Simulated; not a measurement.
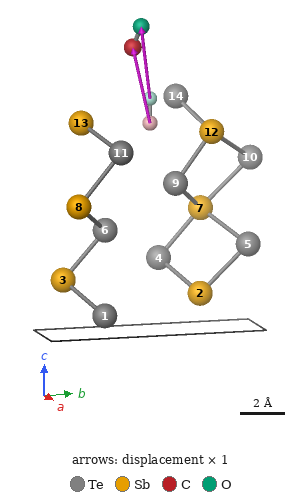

This is a constrained relaxation of a slab of composition Sb6Te8CO (cut from the R-3m phase). The starting structure is drawn faded, the final one solid; purple arrows show the displacements, at their true length.

Style: ball-and-stick. Shown: the cell of the calculation, outlined in the plane, without the vacuum (origin shifted), slightly off an axis.

Case: CO put at a hollow Sb-Te-Te site. The slab is the (1 0 1) face of Sb2Te3 with CO on it. 7 atoms are held fixed.

Level of theory: DFT PBE, scalar-relativistic, plane waves, PAW. (plane-wave cutoff 420 eV; k-point mesh 7 × 3 × 1; occupations gaussian; smearing width 0.05 eV; no spin polarisation; dipole correction; atoms relaxed in a fixed cell; force threshold 0.03 eV/Å; at most 70 steps)

Describe the change and its energy.

Answer. The energy falls by 1.811 eV per cell of the calculation in 35 accepted moves (47 points after the start). The largest force component goes from 1.7 to 0.024 eV/Å. The line search rejected the trial steps at points 14, 21, 31, 35, 39, 42, 44, 46 of the run, counted from 0. 4 steps only repeated the SCF at the same geometry. The forces were under the threshold at step 17, but the run went on from there. The atom that moves furthest is the C atom (3.64 Å at 13° to the normal (+c side)). Largest moves by element: C 3.64 Å, O 3.46 Å, Te 0.02 Å, Sb 0.02 Å. The cell stays as it was. Among the contacts that change: O–Te 2.719 → 4.849 Å, O–Te 2.719 → 4.596 Å, C–Te 2.877 → 4.228 Å, C–Te 2.877 → 4.114 Å. The run took 26 min on 4 threads of AMD EPYC 9R45 96-Core Processor (Zen 5) (shared host), peak memory 4.7 GiB.

Limits of the set-up: the periodic images lie only 4.3 Å apart, so the values are limited by the cell's size.
